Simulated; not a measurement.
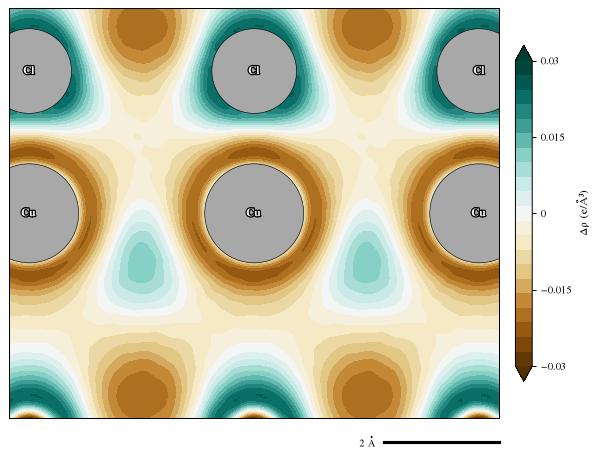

CuCl. Difference of the valence pseudo-densities of two functionals at the same geometry, on the (010) plane of the calculation cell: HF less r2SCANH.

Space group P6₃mc.

Both computed with an electronic-structure code (plane waves, PAW), on the same k-point mesh. Grey discs cover the atomic cores.

What does the difference map show?

Against r2SCANH, HF gives less density around Cu (−0.021 e/Å³ on average at 1.0 Å from the nucleus), more density around Cl (+0.018 e/Å³ on average at 0.9 Å from the nucleus), less density in the space between the atoms (−0.004 e/Å³ on average) and a change of −0.017 e/Å³ at the midpoint of Cu–Cl.

Time and hardware: of two timed runs behind this, the shorter needed 32 s of wall time and the longer 5 min, on 2 threads of AMD EPYC 7R13 (Zen 3) or Intel Xeon Platinum 8259CL (Skylake/Cascade Lake), plus one NVIDIA H100 GPU for one of the runs. Shared hosts; development build.
